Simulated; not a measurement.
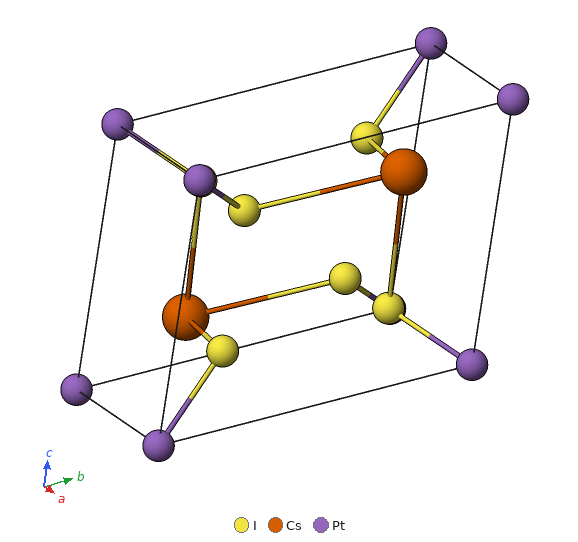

Structure drawing (ball-and-stick), viewed slightly off an axis. The simulation cell is outlined; an atom on or near a face, edge or corner is repeated at each equivalent position.

```xyz
9
Lattice="0.0000 5.6494 5.6494 5.6494 0.0000 5.6494 5.6494 5.6494 0.0000" Properties=species:S:1:pos:R:3 pbc="T T T"
I     2.6586    5.6494    5.6494
I     5.6494    2.6586    5.6494
I     8.6401    5.6494    5.6494
I     5.6494    8.6401    5.6494
I     5.6494    5.6494    2.6586
I     5.6494    5.6494    8.6401
Cs    2.8247    2.8247    2.8247
Cs    8.4740    8.4740    8.4740
Pt    0.0000    0.0000    0.0000
```

Results below were computed with DFT, PAW plane waves, PBE; the settings were plane-wave cutoff 420 eV, a 5×5×5 k-point grid, Fermi-Dirac smearing of 0.1 eV, no spin polarisation.

### List the Bader charges.

Cs +0.80 e; Pt +0.06 e; I -0.28 e.

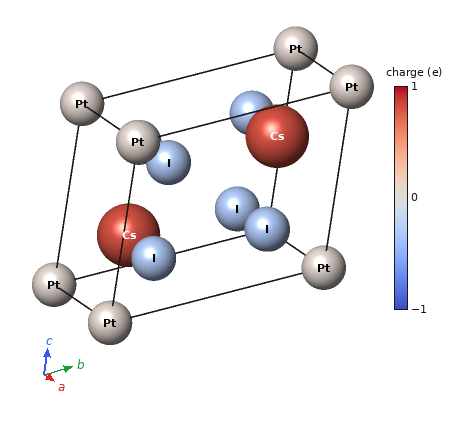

The atoms coloured by those charges.

Shown is a structure as deposited in the Crystallography Open Database, scaled to 98.4 % of the listed volume, as it stood before any relaxation. It was run through an electronic-structure code as a DFT input.

Run time: the run behind this (9 atoms in its input) needed 90 s of wall time on one thread of Intel Xeon Platinum 8488C (Sapphire Rapids). Command: `dft run input.yaml --threads 1 --pin off --max-ram 2560MiB --backend cpu --events-out ev --progress --plain --runs-dir out`. The host was shared with other jobs. The program was a development build.
